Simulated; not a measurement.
AlRu: geometry relaxation

The run: geometry relaxation of AlRu (2 atoms in the cell). Method and program: DFT, PBEsol, plane waves, PAW, no spin polarisation.

The structure derives from a Materials Project entry. Figures and captions count atoms from 1; the log counts them from 0 in places.

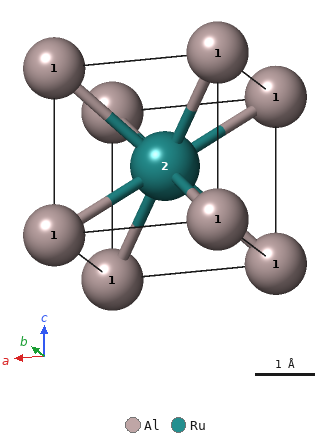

**Figure 1.** The starting structure (ball-and-stick view of the cell of the calculation, seen at an oblique angle; atoms are numbered from 1 in the order of the input). An atom can appear more than once, as a periodic image. Near neighbours in the periodic cell (some may lie outside the picture): Al has 8 Ru at 2.58 Å; Ru has 8 Al at 2.58 Å.

### Results in brief

| quantity | value |
| --- | --- |
| outcome | converged |
| space group (tolerance 0.01 Å) | Pm-3m (221) |
| electrons treated | 19 |
| free energy | −6342.3052 eV |
| Fermi energy | 16.290 eV |
| gap on the k-point mesh | none (metallic) |
| pressure | 0.00 GPa |
| final volume | 26.37 Å³ |
| largest force (length of the vector) at the end | under 0.001 eV/Å |
| final cell | a = 2.976 Å, b = 2.976 Å, c = 2.976 Å, α = 90.00°, β = 90.00°, γ = 90.00° |
| hardware | 4 threads of AMD EPYC (Zen 3), 16 GiB of memory available, shared host |
| wall time | 3.2 s (CPU time 10 s) |
| peak memory | 0.4 GiB |

### Remarks

Settings noted for this run: scf.mixing.algorithm set to msr1; scf.mixing.beta set to 0.9; scf.mixing.ndim set to 16; basis.ecutrho_ratio set to 6.

### The input
```yaml
crystal:
  lattice:
    - [2.98249544, 0.0, 0.0]
    - [0.0, 2.98249544, 0.0]
    - [0.0, 0.0, 2.98249544]
  atoms:
    - { symbol: Al, position: [0.0, 0.0, 0.0] }
    - { symbol: Ru, position: [0.5, 0.5, 0.5] }
basis:
  ecutwfc: 420
  ecutrho_ratio: 6
kpoints:
  mp_grid: { grid: [14, 14, 14] }
hamiltonian:
  xc: pbesol
scf:
  occupations: { method: gaussian, width: 0.1 }
  mixing: { algorithm: msr1, beta: 0.9, ndim: 16 }
output:
  forces: true
  eigenvalues: true
  stress: true
relax:
  adjacent_minimum: "off"
  f_tol: 0.005
  max_steps: 80
  cell: { stress_tol: 0.05 }
```

Command:
```bash
dft run input.yaml --threads 4 --pin off --max-ram 10240MiB --backend cpu --events-out ev --progress --plain --runs-dir out
```

### The program's output
```
Engine: dft, x86_64-unknown-linux-gnu
Pseudopotentials: kind: paw
Pseudopotential: Al, paw, valence charge 3, recommended cutoff 420 eV (normal), Al.paw
Pseudopotential: Ru, paw, valence charge 16, recommended cutoff 420 eV (normal), Ru.paw
Functional definition: PBEsol
  exchange = pbesol_x
  correlation = pbesol_c
Crystal: 2 atoms, lattice volume = 26.530 Å³
Basis set: ecut = 420 eV, 485 PW (Γ), exchange–correlation on 50×50×50 points (8 copies of the dense FFT grid, shifted against one another)
Bands: 14, of which v1, the nominal top of the filled ones, is band 10 counted from 1 (9 counted from 0)
Symmetry: 48 space group operations
Space group: Pm-3m (ITA 221), of the structure as read, at distance tolerance 3.0e-5 Å
k-points: 120 of 2744
Non-local potential: Al, projectors of the file, l = 0: 2, l = 1: 2, l = 2: 1
Non-local potential: Ru, projectors of the file, l = 0: 3, l = 1: 2, l = 2: 2, l = 3: 1
PAW form: soft (Blöchl's): semilocal exchange-correlation on the pseudo side does not see the compensation charge
PAW frozen core: Al, regenerated for the run's functional, and the local potential with it (the file was generated under x = pbe(κ = 0.804, μ = 0.2195149727645171), c = pbe(β = 0.06672455060314922))
PAW frozen core: Ru, regenerated for the run's functional, and the local potential with it (the file was generated under x = pbe(κ = 0.804, μ = 0.2195149727645171), c = pbe(β = 0.06672455060314922))
PAW one-centre angular grid: Al, 110 points (default); XC on 64 Gauss nodes
PAW one-centre angular grid: Ru, 590 points (default); XC on 64 Gauss nodes
Initial density: superposition of atomic densities (neutral atoms: chi_scale 0, normalization atom), corrected by the library's trained network
Initial wavefunctions: pseudopotential atomic-orbital guess
Functional: x = pbesol(κ = 0.804, μ = 0.12345679012345678), c = pbesol(β = 0.046)
SCF iter   1: F=—  HF=-6342.310034 eV  |F-HF|=—  |Δ(HF+E_count)|=         —  Δρ=9.19e-3  dr2=2.44e-2  ethr=1.77e-3  ⟨swp⟩=5.0  Hψ=8930  notcnv=0
preconditioner: auto → none  [metal: Δε(μ)=0.023 eV  Ē_g=8.946 eV  σ=0.100 eV  W_gap=0.13  n_scr=6 (ndim 16)  ℏωp=23.9 eV  f_vac=0.000  D(μ)=1.82/eV (n_scr^D=18)  sad-step TF]
SCF iter   2: F=—  HF=-6342.306731 eV  |F-HF|=—  |Δ(HF+E_count)|=   3.30e-3  Δρ=6.17e-3  dr2=1.20e-2  ethr=1.29e-4  ⟨swp⟩=2.2  Hψ=4194  notcnv=0  defer=21
SCF iter   3: F=—  HF=-6342.304517 eV  |F-HF|=—  |Δ(HF+E_count)|=   2.21e-3  Δρ=4.45e-4  dr2=1.05e-5  ethr=6.33e-5  ⟨swp⟩=2.4  Hψ=2329  notcnv=0  defer=21
SCF iter   4: F=—  HF=-6342.304521 eV  |F-HF|=—  |Δ(HF+E_count)|=   3.89e-6  Δρ=6.51e-5  dr2=1.37e-6  ethr=5.51e-8  ⟨swp⟩=2.4  Hψ=2718  notcnv=0  defer=21
iter 5 did not close the SCF: its close was put off for the readings that it lacked (scf_convergence_deferred on its scf_iter line)
SCF iter   5: F=-6342.304521 eV  HF=-6342.304521 eV  |F-HF|=1.08e-8  |Δ(HF+E_count)|=   2.32e-7  Δρ=6.35e-6  dr2=1.28e-8  ethr=7.20e-9  ⟨swp⟩=2.2  Hψ=2147  notcnv=0  defer=21
SCF iter   6: F=-6342.304521 eV  HF=-6342.304521 eV  |F-HF|=7.46e-11  |Δ(HF+E_count)|=   3.64e-9  Δρ=6.77e-7  dr2=1.25e-10  ethr=6.74e-11  ⟨swp⟩=2.5  Hψ=5505  notcnv=0
SCF 1 converged in 6 iterations: F = -6342.304521 eV  dr2 = 1.25e-10
  greatest PAW one-centre occupation: 0.999 electrons in one spin orbital (limit 2), on the Ru atom at site 1 (counted from 0), in its partial waves of l = 0
relax step   1: F+E_penalty+E_count = -6342.30452075 eV  Δ(F+E_penalty+E_count) = +0.000e0 eV  max|allowed force component| = 7.034e-29 eV/Å  Δτ_max = 0.0000 Å  P = -1.351 GPa  Ω = 26.530 Å³  (6 SCF iters, dr2 threshold 1.00e-7 eV, accepted)
Crystal: 2 atoms, lattice volume = 26.327 Å³
Initial density: handed on by an earlier stage of this run
Initial wavefunctions: those handed on with the density
iter 1 solved again at ethr=1.82e-6 eV; its pass at ethr=3.10e-3 eV (dr2=3.45e-4 eV) is discarded
SCF iter   1: F=—  HF=-6342.305326 eV  |F-HF|=—  |Δ(HF+E_count)|=         —  Δρ=9.51e-4  dr2=3.31e-4  ethr=1.82e-6  ⟨swp⟩=2.0  Hψ=9576  notcnv=0
preconditioner: auto → none  [metal: Δε(μ)=0.024 eV  Ē_g=9.027 eV  σ=0.100 eV  W_gap=0.13  n_scr=6 (ndim 16)  ℏωp=24.0 eV  f_vac=0.000  D(μ)=1.85/eV (n_scr^D=18)]
SCF iter   2: F=—  HF=-6342.305743 eV  |F-HF|=—  |Δ(HF+E_count)|=   4.18e-4  Δρ=2.52e-3  dr2=2.31e-3  ethr=1.74e-6  ⟨swp⟩=2.0  Hψ=2798  notcnv=0  recentre
SCF iter   3: F=—  HF=-6342.305252 eV  |F-HF|=—  |Δ(HF+E_count)|=   4.91e-4  Δρ=2.21e-4  dr2=1.44e-5  ethr=1.74e-6  ⟨swp⟩=2.0  Hψ=2696  notcnv=0
SCF iter   4: F=—  HF=-6342.305247 eV  |F-HF|=—  |Δ(HF+E_count)|=   5.42e-6  Δρ=1.08e-5  dr2=8.50e-9  ethr=1.05e-9  ⟨swp⟩=3.4  Hψ=7475  notcnv=0
SCF iter   5: F=-6342.305247 eV  HF=-6342.305247 eV  |F-HF|=1.17e-10  |Δ(HF+E_count)|=  5.93e-10  Δρ=2.39e-6  dr2=3.36e-10  ethr=4.47e-11  ⟨swp⟩=1.8  Hψ=5032  notcnv=0
SCF 2 converged in 5 iterations: F = -6342.305247 eV  dr2 = 3.36e-10
relax step   2: F+E_penalty+E_count = -6342.30524666 eV  Δ(F+E_penalty+E_count) = -7.259e-4 eV  max|allowed force component| = 2.564e-29 eV/Å  Δτ_max = 0.0000 Å  P = +0.320 GPa  Ω = 26.327 Å³  energy of the carried Pulay correction = +6.454e-5 eV  (5 SCF iters, dr2 threshold 2.00e-7 eV, accepted)
Crystal: 2 atoms, lattice volume = 26.366 Å³
iter 1 solved again at ethr=6.31e-8 eV; its pass at ethr=3.10e-3 eV (dr2=1.20e-5 eV) is discarded
SCF iter   1: F=—  HF=-6342.305277 eV  |F-HF|=—  |Δ(HF+E_count)|=         —  Δρ=1.81e-4  dr2=1.19e-5  ethr=6.31e-8  ⟨swp⟩=2.1  Hψ=9290  notcnv=0
preconditioner: auto → none  [metal: Δε(μ)=0.019 eV  Ē_g=9.018 eV  σ=0.100 eV  W_gap=0.11  n_scr=6 (ndim 16)  ℏωp=24.0 eV  f_vac=0.000  D(μ)=1.86/eV (n_scr^D=18)]
SCF iter   2: F=—  HF=-6342.305290 eV  |F-HF|=—  |Δ(HF+E_count)|=   1.37e-5  Δρ=4.78e-4  dr2=8.31e-5  ethr=6.29e-8  ⟨swp⟩=2.0  Hψ=2791  notcnv=0
SCF iter   3: F=—  HF=-6342.305273 eV  |F-HF|=—  |Δ(HF+E_count)|=   1.78e-5  Δρ=2.60e-5  dr2=2.02e-7  ethr=6.29e-8  ⟨swp⟩=2.0  Hψ=2697  notcnv=0
SCF iter   4: F=-6342.305273 eV  HF=-6342.305273 eV  |F-HF|=3.50e-10  |Δ(HF+E_count)|=   4.77e-8  Δρ=2.11e-6  dr2=5.57e-10  ethr=1.05e-9  ⟨swp⟩=4.9  Hψ=6790  notcnv=0
SCF 3 converged in 4 iterations: F = -6342.305273 eV  dr2 = 5.57e-10
relax step   3: F+E_penalty+E_count = -6342.30527256 eV  Δ(F+E_penalty+E_count) = -2.590e-5 eV  max|allowed force component| = 3.928e-30 eV/Å  Δτ_max = 0.0000 Å  P = -0.003 GPa  Ω = 26.366 Å³  energy of the carried Pulay correction = +5.221e-5 eV  (4 SCF iters, dr2 threshold 2.00e-7 eV, accepted)
Initial wavefunctions: pseudopotential atomic-orbital guess (no wavefunctions were taken with the density)
iter 1 solved again at ethr=8.82e-9 eV; its pass at ethr=3.10e-3 eV (dr2=1.68e-6 eV) is discarded
SCF iter   1: F=—  HF=-6342.305222 eV  |F-HF|=—  |Δ(HF+E_count)|=         —  Δρ=1.03e-5  dr2=3.81e-9  ethr=8.82e-9  ⟨swp⟩=3.0  Hψ=13409  notcnv=0
preconditioner: auto → none  [metal: Δε(μ)=0.020 eV  Ē_g=9.017 eV  σ=0.100 eV  W_gap=0.11  n_scr=6 (ndim 16)  ℏωp=24.0 eV  f_vac=0.000  D(μ)=1.86/eV (n_scr^D=18)]
SCF iter   2: F=—  HF=-6342.305221 eV  |F-HF|=—  |Δ(HF+E_count)|=   1.32e-6  Δρ=2.52e-6  dr2=1.81e-9  ethr=2.00e-11  ⟨swp⟩=2.0  Hψ=2806  notcnv=0
SCF iter   3: F=—  HF=-6342.305221 eV  |F-HF|=—  |Δ(HF+E_count)|=  8.03e-10  Δρ=3.82e-6  dr2=5.28e-9  ethr=9.51e-12  ⟨swp⟩=2.0  Hψ=2717  notcnv=0  recentre
SCF iter   4: F=-6342.305221 eV  HF=-6342.305221 eV  |F-HF|=9.09e-13  |Δ(HF+E_count)|=   1.13e-9  Δρ=2.21e-7  dr2=5.26e-12  ethr=1.00e-12  ⟨swp⟩=4.2  Hψ=8286  notcnv=0
SCF 4 converged in 4 iterations: F = -6342.305221 eV  dr2 = 5.26e-12
relax step   4: F+E_penalty+E_count = -6342.30522077 eV  Δ(F+E_penalty+E_count) = +5.179e-5 eV  max|allowed force component| = 2.112e-30 eV/Å  Δτ_max = 0.0000 Å  P = -0.004 GPa  Ω = 26.366 Å³  stress off target by 4.28e-3 GPa  SCF on the basis re-selected at this cell (its energy is not comparable with the rows above)  (4 SCF iters)
```

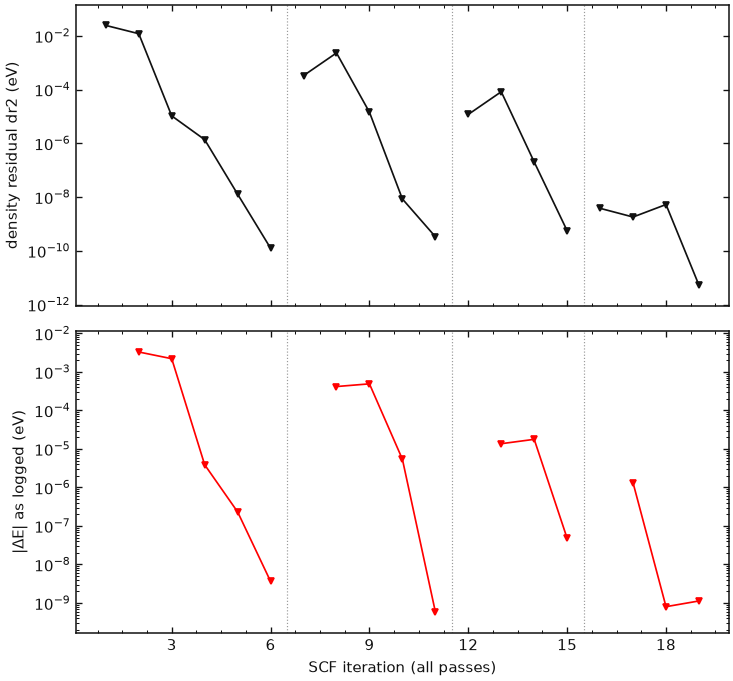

**Figure 2.** Convergence of the self-consistent field: density residual dr2 and size of the energy change against the SCF iteration. The dotted lines part the SCF passes of the relaxation: geometry steps, rejected trials and re-solves on a re-selected basis. The passes take 6, 5, 4 and 4 iterations.

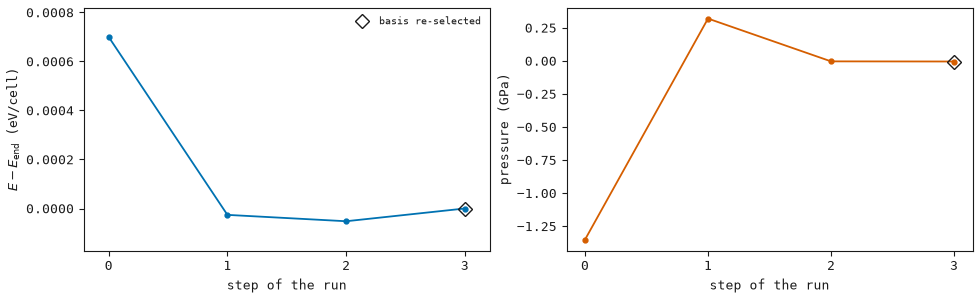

**Figure 3.** Progress of the relaxation, step by step (the first geometry is step 0 here and step 1 in the log). The energy falls by 0.8 meV per cell of the calculation in 2 geometry steps. All forces vanish by symmetry, so only the cell relaxes. The pressure goes from −1.35 to 0.00 GPa. The atoms keep their places relative to the cell (all moves are under 0.005 Å). A last SCF at the same geometry on a re-selected plane-wave basis shifts the energy by +0.1 meV per cell of the calculation.

```
basis re-selected at this cell: Δ(F+E_penalty+E_count) = +5.179e-5 eV, ΔP = -0.001 GPa vs the last step (what re-selecting the basis moved, of the pressure what is left beyond the Pulay correction that the steps carried, after the strain that the cell walked since its last selection, with what the two solves' SCF thresholds leave and, on support functions, any second-order correction that the steps lacked; it is no measure of the basis error at this ecutwfc). This SCF's stress stands 4.28e-3 GPa from its target on what of the cell is left free (relax.cell.stress_tol is 5.00e-2 GPa) and its largest allowed force component is 2.11e-30 eV/Å (relax.f_tol is 5.00e-3 eV/Å): within both
SCF converged after 4 iterations
Free energy (F): -6342.305221 eV
Harris-Foulkes:  -6342.305221 eV  (|F-HF|=9.09e-13)
Internal energy: -6342.295932 eV  (E = F + TS)
E sigma→0 (E₀):  -6342.300576 eV
Entropy (-TS):   -0.009289 eV (-4.644 meV/atom)
Fermi energy:    16.289865 eV
--- Per-component energies (eV) ---
  E_band       = -116.610210
  E_kinetic    = 543.852670
  E_local      = -1784.350747  (includes V_loc(G=0)·N_el)
  E_nonlocal   = 356.646489
  E_hartree    = 632.797620
  E_xc         = -231.025670
  E_vxc        = -270.633110  (∫ρ·V_xc dr)
  E_paw        = -3855.420246  (= ΣΔE_a)
  E_vpaw       = -227.720924  (= ΣTr[D̂ρ^β])
  E_aug_tail   = 0.000073  (compensation charges beyond the density's cutoff)
  E_ewald      = -2005.068557
  E_core_change = 0.272435  (= ΣΔE_core)
  E_smearing   = -0.009289  (= −TS)
  E_closure    = 0.000000  (closes the sum)
  Σ components = -6342.305221   (vs F -6342.305221, Δ=0.00e0)
--- Forces (eV/Å), atoms counted from 1 ---
  atom   1  Al    -0.00000000     0.00000000    -0.00000000
  atom   2  Ru     0.00000000    -0.00000000     0.00000000
  max |Σ_I F_I| component: 4.19e-30 eV/Å
--- Stress (GPa, compression-positive) ---
       -0.004283      -0.000000       0.000000
       -0.000000      -0.004283      -0.000000
        0.000000      -0.000000      -0.004283
  P = ⅓ Tr σ = -0.0043 GPa (-0.043 kbar)
--- Band table (eV; the first three rows and the last of 120) ---
  k-point 0: bands = ["-55.4357", "-25.4057", "-25.4057", "-25.4057", "6.5299", "12.6177", "12.6177", "16.4866", "16.4866", "16.4866", "22.4311", "22.4311", "22.4311", "27.3375"]
  k-point 1: bands = ["-55.4349", "-25.4169", "-25.4047", "-25.4047", "6.6292", "12.6529", "12.6542", "16.3597", "16.3597", "16.4991", "21.9476", "22.6318", "22.6318", "27.1059"]
  k-point 2: bands = ["-55.4325", "-25.4482", "-25.4021", "-25.4021", "6.9224", "12.7356", "12.7540", "16.0366", "16.0366", "16.5344", "20.9217", "23.1767", "23.1767", "26.5048"]
  k-point 119: bands = ["-55.3858", "-25.5764", "-25.5764", "-25.5764", "11.5755", "11.5755", "11.5755", "17.9570", "17.9570", "18.9819", "20.4276", "20.4276", "20.4276", "25.0049"]
--- Relaxed structure (3 steps of the walk, 3 accepted, 1 SCFs on fresh bases) ---
  F+E_penalty+E_count = -6342.30522077 eV   max|allowed force component| = 2.112e-30 eV/Å   (the final SCF, on the basis selected at the relaxed cell)
  cell:  # Å, volume = 26.3655 Å³
    - [2.9763145935914235, -2.4074124304840445e-35, -1.6049416203226965e-35]
    - [-2.4074124304840445e-35, 2.9763145935914235, 0.0]
    - [-1.6049416203226965e-35, 0.0, 2.9763145935914235]
  atoms:
    - { symbol: Al, position: [-2.152481574728316e-35, 3.9153411757460413e-47, 5.381203936811001e-36] }
    - { symbol: Ru, position: [0.5, 0.5, 0.5] }
```

### Trajectory as extended XYZ (Å, eV, eV/Å), 4 frames, from step=1 to step=4
```
2
Lattice="2.9825 0.0000 0.0000 0.0000 2.9825 0.0000 0.0000 0.0000 2.9825" Properties=species:S:1:pos:R:3:forces:R:3 step=1 energy=-6342.30452 pressure_GPa=-1.35
Al    0.0000    0.0000    0.0000    0.0000   0.0000   0.0000
Ru    1.4912    1.4912    1.4912    0.0000   0.0000   0.0000
2
Lattice="2.9749 0.0000 0.0000 0.0000 2.9749 0.0000 0.0000 0.0000 2.9749" Properties=species:S:1:pos:R:3:forces:R:3 step=2 energy=-6342.30525 pressure_GPa=0.32
Al    0.0000    0.0000    0.0000    0.0000   0.0000   0.0000
Ru    1.4874    1.4874    1.4874    0.0000   0.0000   0.0000
2
Lattice="2.9763 0.0000 0.0000 0.0000 2.9763 0.0000 0.0000 0.0000 2.9763" Properties=species:S:1:pos:R:3:forces:R:3 step=3 energy=-6342.30527 pressure_GPa=-0.00
Al    0.0000    0.0000    0.0000    0.0000   0.0000   0.0000
Ru    1.4882    1.4882    1.4882    0.0000   0.0000   0.0000
2
Lattice="2.9763 0.0000 0.0000 0.0000 2.9763 0.0000 0.0000 0.0000 2.9763" Properties=species:S:1:pos:R:3:forces:R:3 step=4 energy=-6342.30522 pressure_GPa=-0.00
Al    0.0000    0.0000    0.0000    0.0000   0.0000   0.0000
Ru    1.4882    1.4882    1.4882    0.0000   0.0000   0.0000
```
